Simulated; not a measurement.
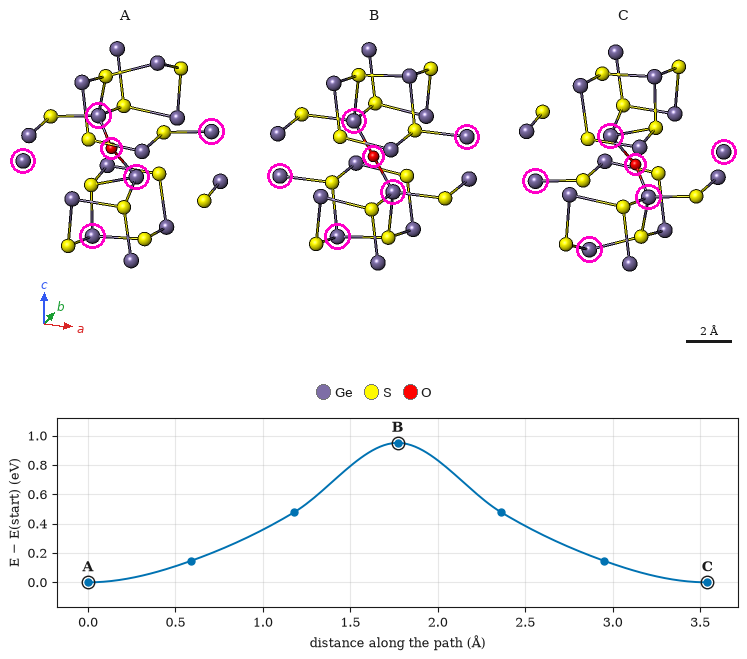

A nudged-elastic-band calculation for a defect cell of composition Ge8S8O (17 atoms in the cell). Images are numbered from 0 (start) to 6 (end). Frames A to C are images 0, 3, 6. A ball-and-stick model of the atoms within 5.2 Å of the middle of the path, seen slightly off an axis. The atoms that move most are ringed. Bonds to atoms that aren't drawn are left out.

Computed with DFT PBE, scalar-relativistic, plane waves, PAW.

Input file:
```yaml
crystal:
  lattice:
    - [0.0, 3.664820036, -4.458243987]
    - [0.0, 3.664820036, 4.458243987]
    - [10.7854107998, 0.0, 0.0]
  atoms:
    - { symbol: Ge, position: [0.9425373563, 0.2505913113, 0.8656308305] }
    - { symbol: Ge, position: [0.3481077158, 0.7703660331, 0.9141651767] }
    - { symbol: Ge, position: [0.0257200852, 0.7307199686, 0.1656346547] }
    - { symbol: Ge, position: [0.5799546787, 0.1892080729, 0.1268057668] }
    - { symbol: Ge, position: [0.9547804784, 0.7888116639, 0.6251277721] }
    - { symbol: Ge, position: [0.446675453, 0.3114054157, 0.6221714818] }
    - { symbol: Ge, position: [0.0458077121, 0.200146413, 0.3900162325] }
    - { symbol: Ge, position: [0.5459074995, 0.7389996206, 0.4306048849] }
    - { symbol: S, position: [0.8757670582, 0.3514526377, 0.6406251236] }
    - { symbol: S, position: [0.3877694296, 0.8794378212, 0.62891214] }
    - { symbol: S, position: [0.1224743022, 0.6286407958, 0.3597099944] }
    - { symbol: S, position: [0.626254261, 0.1468436862, 0.3527022716] }
    - { symbol: S, position: [0.3646866832, 0.3638974386, 0.8418622354] }
    - { symbol: S, position: [0.9305053895, 0.8302258149, 0.84088837] }
    - { symbol: S, position: [0.638298883, 0.6205621788, 0.151032391] }
    - { symbol: S, position: [0.1263125648, 0.1289833467, 0.1565585008] }
    - { symbol: O, position: [0.179972802, 0.6055240141, 0.051770977] }
basis:
  ecutwfc: 420
  xc_grid: 2
kpoints:
  mp_grid: { grid: [3, 3, 2], shift: [0.0, 0.0, 0.5] }
hamiltonian:
  xc: pbe
scf:
  occupations: { method: gaussian, width: 0.02 }
output:
  forces: true
neb:
  images: 5
  f_tol: 0.05
  max_iterations: 70
  order_check: false
  final_atoms:
    - { symbol: Ge, position: [0.9200453213, 0.3107919271, 0.8731942332] }
    - { symbol: Ge, position: [0.4742799148, 0.7692800314, 0.8343653453] }
    - { symbol: Ge, position: [0.1518922842, 0.7296339669, 0.0858348233] }
    - { symbol: Ge, position: [0.5574626437, 0.2494086887, 0.1343691695] }
    - { symbol: Ge, position: [0.9540925005, 0.7610003794, 0.5693951151] }
    - { symbol: Ge, position: [0.4541922879, 0.299853587, 0.6099837675] }
    - { symbol: Ge, position: [0.053324547, 0.1885945843, 0.3778285182] }
    - { symbol: Ge, position: [0.5452195216, 0.7111883361, 0.3748722279] }
    - { symbol: S, position: [0.873745739, 0.3531563138, 0.6472977284] }
    - { symbol: S, position: [0.3775256978, 0.8713592042, 0.6402900056] }
    - { symbol: S, position: [0.1122305704, 0.6205621788, 0.37108786] }
    - { symbol: S, position: [0.6242329418, 0.1485473623, 0.3593748764] }
    - { symbol: S, position: [0.3736874352, 0.3710166533, 0.8434414992] }
    - { symbol: S, position: [0.861701117, 0.8794378212, 0.848967609] }
    - { symbol: S, position: [0.5694946105, 0.6697741851, 0.15911163] }
    - { symbol: S, position: [0.1353133168, 0.1361025614, 0.1581377646] }
    - { symbol: O, position: [0.320027198, 0.8944759859, -0.051770977] }
```

Run as
```bash
dft run input.yaml --threads 4 --pin off --max-ram 10240MiB --backend cpu --events-out ev --progress --plain --runs-dir out
```

> What happens along the path, and what is the barrier?

The O atom travels furthest, 2.04 Å from end to end, roughly along [1 3 −1], on a path that bends up to 0.09 Å away from the straight line. It doesn't move alone: Ge (1.13 Å), Ge (1.13 Å) move with it. The two ends have the same energy, and the highest point, image 3, lies 0.95 eV above the start. The band converged in 8 iterations. The largest component of the band force went from 4.9 to 0.049 eV/Å. The climbing image converged on the top of the path. Its curvatures weren't checked.

Limits of the set-up: the periodic images lie only 5.8 Å apart, so the values are limited by the cell's size.

Time and hardware: a run of the PBE path search behind this (17 atoms in its input) took 2.3 min of wall time on 4 threads of AMD EPYC 9R45 (Zen 5), with a peak memory of 2.3 GiB. The host was shared with other jobs. The program was a development build.
